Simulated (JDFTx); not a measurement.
## ZrN: geometry relaxation

ZrN (2 atoms in the cell), computed with Kohn-Sham DFT of a periodic cell, PBE, PseudoDojo-SR-PBE-0.5-standard, no spin polarisation (JDFTx 1.7.0 (patched build)).

The structure derives from an entry of the Crystallography Open Database. It belongs to a series of runs on one base structure; here: relaxed cell strained by -0.01 in Voigt component 1.

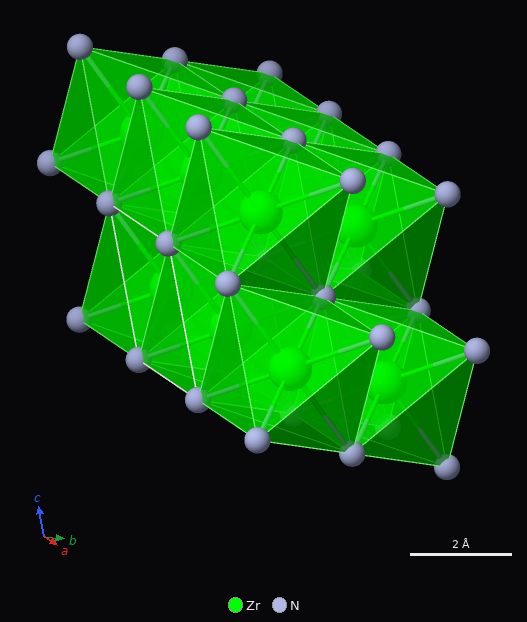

*The input geometry (polyhedral view of the reduced cell, repeated 2 × 2 × 2, seen at an oblique angle; polyhedra are completed across the faces of the cell).*

**Input**
```
lattice \
    0.0000000000     4.3004906967     4.3004906967 \
    4.3439299967     0.0000000000     4.3439299967 \
    4.3439299967     4.3439299967     0.0000000000
coords-type Lattice
ion Zr     0.5000000100     0.5000000100     0.5000000100 1
ion N      0.0000000000     0.0000000000     0.0000000000 1

ion-species pseudo/Zr.upf
ion-species pseudo/N.upf
elec-cutoff 42 336
elec-ex-corr gga-PBE
kpoint-folding 8 8 8
elec-smearing Fermi 0.0018374661
elec-n-bands 14
electronic-SCF nIterations 100 energyDiffThreshold 1e-10
electronic-minimize nIterations 30 energyDiffThreshold 1e-7
forces-output-coords Cartesian
ionic-minimize nIterations 20 energyDiffThreshold 1e-8 knormThreshold 2e-5

dump-name run.$VAR
dump End Ecomponents EigStats BandEigs Kpoints Forces Stress
```

Run on 1 thread of Intel Xeon (Sapphire Rapids), 16 GiB of memory available, shared host.

Launch command:
```bash
jdftx -c 1 -i ZrN.in -o ZrN.out
```

**What the program printed**
```
*************** JDFTx 1.7.0 (patched build) ***************

Input parsed successfully to the following command list (including defaults):
[... the input with its defaults ...]

---------- Setting up symmetries ----------

Non-trivial transmission matrix:
[   1   0   0  ]
[  -1   1   0  ]
[   0   0   1  ]
with reduced lattice vectors:
[     -4.300491      4.300491      4.300491  ]
[      4.343930      0.000000      4.343930  ]
[      0.000000      4.343930      0.000000  ]

Found 16 point-group symmetries of the bravais lattice
Found 16 space-group symmetries with basis
Applied RMS atom displacement 7.49891e-08 bohrs to make symmetries exact.

---------- Initializing the Grid ----------
R =
[            0      4.30049      4.30049  ]
[      4.34393            0      4.34393  ]
[      4.34393      4.34393            0  ]
unit cell volume = 162.298
G =
[   -0.73052   0.723214   0.723214  ]
[    0.73052  -0.723214   0.723214  ]
[    0.73052   0.723214  -0.723214  ]
Minimum fftbox size, Smin = [  52  52  52  ]
Chosen fftbox size, S = [  54  54  54  ]

---------- Initializing tighter grid for wavefunction operations ----------
R =
[            0      4.30049      4.30049  ]
[      4.34393            0      4.34393  ]
[      4.34393      4.34393            0  ]
unit cell volume = 162.298
G =
[   -0.73052   0.723214   0.723214  ]
[    0.73052  -0.723214   0.723214  ]
[    0.73052   0.723214  -0.723214  ]
Minimum fftbox size, Smin = [  36  36  36  ]
Chosen fftbox size, S = [  36  36  36  ]

---------- Exchange Correlation functional ----------
Initalized PBE GGA exchange.
Initalized PBE GGA correlation.

---------- Setting up pseudopotentials ----------
Width of ionic core gaussian charges (only for fluid interactions / plotting) set to 0

Reading pseudopotential file 'pseudo/Zr.upf':
  'Zr' pseudopotential, 'PBE' functional
  Generated using ONCVPSP code by D. R. Hamann
  12 valence electrons, 4 orbitals, 6 projectors, 1001 radial grid points, with lMax = 2
    4S    l: 0   occupation:  2.0   eigenvalue: -2.003021
    4P    l: 1   occupation:  6.0   eigenvalue: -1.192945
    4D    l: 2   occupation:  2.0   eigenvalue: -0.132262
    5S    l: 0   occupation:  2.0   eigenvalue: -0.163149
  Core radius for overlap checks: 1.48 bohrs.

Reading pseudopotential file 'pseudo/N.upf':
  'N' pseudopotential, 'PBE' functional
  Generated using ONCVPSP code by D. R. Hamann
  5 valence electrons, 2 orbitals, 4 projectors, 1001 radial grid points, with lMax = 1
    2S    l: 0   occupation:  2.0   eigenvalue: -0.682907
    2P    l: 1   occupation:  3.0   eigenvalue: -0.260548
  Core radius for overlap checks: 1.31 bohrs.

Initialized 2 species with 2 total atoms.

Folded 1 k-points by 8x8x8 to 512 k-points.

---------- Setting up k-points, bands, fillings ----------
Reduced to 59 k-points under symmetry.
Computing the number of bands and number of electrons
Calculating initial fillings.
nElectrons:  17.000000   nBands: 14   nStates: 59

----- Setting up reduced wavefunction bases (one per k-point) -----
average nbasis = 2110.221 , ideal nbasis = 2109.996

---------- Setting up ewald sum ----------
Optimum gaussian width for ewald sums = 1.966334 bohr.
Real space sum over 1331 unit cells with max indices [  5  5  5  ]
Reciprocal space sum over 2197 terms with max indices [  6  6  6  ]

---------- Allocating electronic variables ----------
Initializing wave functions:  linear combination of atomic orbitals
Zr pseudo-atom occupations:   s ( 2 2 )  p ( 6 )  d ( 2 )
N pseudo-atom occupations:   s ( 2 )  p ( 3 )
	FillingsUpdate:  mu: +0.685283977  nElectrons: 17.000000
LCAOMinimize: Iter:   0  F: -57.2259385390500199  |grad|_K:  8.907e-03  alpha:  1.000e+00
	FillingsUpdate:  mu: +0.688935697  nElectrons: 17.000000
LCAOMinimize: Iter:   1  F: -57.3914178794499321  |grad|_K:  3.812e-03  alpha:  2.010e-01  linmin: -3.970e-01  cgtest:  8.701e-01
LCAOMinimize: Encountered beta<0, resetting CG.
[... 13 lines of inner loops ...]
LCAOMinimize: Iter:   6  F: -57.4199093134337701  |grad|_K:  9.368e-07  alpha:  2.932e-01  linmin: -1.037e-05  cgtest: -7.528e-04
	FillingsUpdate:  mu: +0.680465141  nElectrons: 17.000000
LCAOMinimize: Iter:   7  F: -57.4199093181115714  |grad|_K:  1.043e-07  alpha:  8.059e-01  linmin:  3.142e-03  cgtest: -3.274e-02
LCAOMinimize: Converged (|Delta F|<1.000000e-06 for 2 iters).

-------- Electronic minimization -----------
Will mix electronic density at each iteration.
	FillingsUpdate:  mu: +0.680465141  nElectrons: 17.000000
	FillingsUpdate:  mu: +0.664626306  nElectrons: 17.000000
SCF: Cycle:  0   F: -57.470401777406359   dF: -5.049e-02   |Residual|: 8.824e-02   |deigs|: 2.601e-02
	FillingsUpdate:  mu: +0.659771902  nElectrons: 17.000000
SCF: Cycle:  1   F: -57.473903456060476   dF: -3.502e-03   |Residual|: 3.021e-02   |deigs|: 1.023e-02
	FillingsUpdate:  mu: +0.657087946  nElectrons: 17.000000
SCF: Cycle:  2   F: -57.474607915274966   dF: -7.045e-04   |Residual|: 1.666e-02   |deigs|: 5.996e-03
	FillingsUpdate:  mu: +0.655484930  nElectrons: 17.000000
SCF: Cycle:  3   F: -57.474707593211185   dF: -9.968e-05   |Residual|: 3.717e-03   |deigs|: 2.837e-03
	FillingsUpdate:  mu: +0.655866958  nElectrons: 17.000000
SCF: Cycle:  4   F: -57.474708693906550   dF: -1.101e-06   |Residual|: 1.946e-03   |deigs|: 7.782e-04
	FillingsUpdate:  mu: +0.655642832  nElectrons: 17.000000
SCF: Cycle:  5   F: -57.474710735346768   dF: -2.041e-06   |Residual|: 3.681e-04   |deigs|: 4.074e-04
	FillingsUpdate:  mu: +0.655663916  nElectrons: 17.000000
SCF: Cycle:  6   F: -57.474710825144420   dF: -8.980e-08   |Residual|: 1.304e-04   |deigs|: 3.396e-05
	FillingsUpdate:  mu: +0.655674494  nElectrons: 17.000000
SCF: Cycle:  7   F: -57.474710830721882   dF: -5.577e-09   |Residual|: 2.802e-05   |deigs|: 1.879e-05
	FillingsUpdate:  mu: +0.655676259  nElectrons: 17.000000
SCF: Cycle:  8   F: -57.474710831324565   dF: -6.027e-10   |Residual|: 1.306e-05   |deigs|: 4.377e-06
	FillingsUpdate:  mu: +0.655677565  nElectrons: 17.000000
SCF: Cycle:  9   F: -57.474710831464826   dF: -1.403e-10   |Residual|: 7.130e-06   |deigs|: 2.924e-06
	FillingsUpdate:  mu: +0.655677082  nElectrons: 17.000000
SCF: Cycle: 10   F: -57.474710831505398   dF: -4.057e-11   |Residual|: 1.145e-06   |deigs|: 2.273e-06
	FillingsUpdate:  mu: +0.655677055  nElectrons: 17.000000
SCF: Cycle: 11   F: -57.474710831513775   dF: -8.377e-12   |Residual|: 1.020e-06   |deigs|: 1.566e-06
SCF: Converged (|Delta E|<1.000000e-10 for 2 iters).

Setting wave functions to eigenvectors of Hamiltonian

# Stress tensor in Cartesian coordinates [Eh/a0^3]:
[ -0.000176594            0            0  ]
[            0 -4.46453e-05            0  ]
[            0            0 -4.46453e-05  ]

# Ionic positions in lattice coordinates:
ion Zr   0.500000005000000   0.500000005000000   0.500000005000000 1
ion N   0.000000005000000   0.000000005000000   0.000000005000000 1

# Forces in Cartesian coordinates:
force Zr  -0.000000000000000  -0.000000000000000   0.000000000000000 1
force N  -0.000000000000000   0.000000000000000  -0.000000000000000 1

# Energy components:
   Eewald =      -52.2927941231035689
       EH =        6.6059931383940169
     Eloc =      -28.1919555201106711
      Enl =        4.3762347570236635
      Exc =      -13.1551843688689338
 Exc_core =        3.6479490276723117
       KE =       21.5354052439312831
-------------------------------------
     Etot =      -57.4743518450618893
       TS =        0.0003589864518833
-------------------------------------
        F =      -57.4747108315137751

IonicMinimize: Iter:   0  F: -57.474710831513775  |grad|_K:  0.000e+00
IonicMinimize: Converged (|grad|_K<2.000000e-05).

#--- Lowdin population analysis ---
# oxidation-state Zr +0.791
# oxidation-state N -0.734

Dumping 'run.eigStats' ...
	eMin: -1.167735 at state 0 ( [ +0.000000 +0.000000 +0.000000 ] spin 0 )
	HOMO: +0.653718 at state 1 ( [ +0.000000 +0.000000 +0.125000 ] spin 0 )
	mu  : +0.655677
	LUMO: +0.655874 at state 1 ( [ +0.000000 +0.000000 +0.125000 ] spin 0 )
	eMax: +1.080373 at state 58 ( [ +0.500000 +0.250000 -0.250000 ] spin 0 )
	HOMO-LUMO gap: +0.002157
	Optical gap  : +0.002157 at state 1 ( [ +0.000000 +0.000000 +0.125000 ] spin 0 )
Done!
```

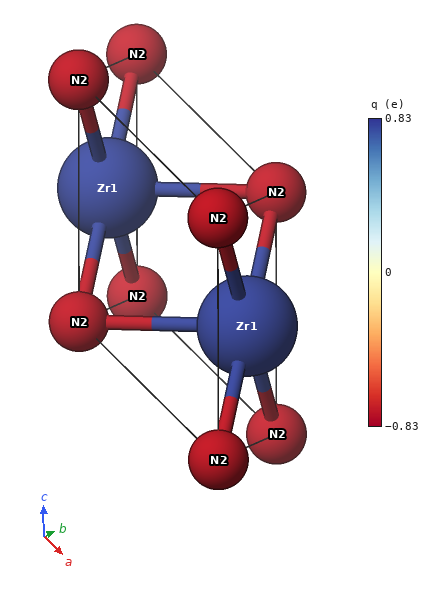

*Löwdin charges, as the colour of each atom (ball-and-stick view of the reduced cell, seen slightly off an axis; atoms are numbered from 1 in the order of the input).*

By element: Zr +0.79 and N −0.73 e.

**Key numbers**

- outcome: converged
- space group (tolerance 0.01 Å): I4/mmm (139)
- electrons treated: 17
- free energy: −1563.9666 eV
- Fermi energy: 17.842 eV
- gap on the k-point mesh: none (metallic)
- pressure: 2.61 GPa
- final volume: 24.05 Å³
- largest force (length of the vector): under 0.001 eV/Å
- wall time: 65 s
- peak memory: 0.12 GiB

**Remarks**

The cell holds an odd number of electrons but the run has no spin polarisation.
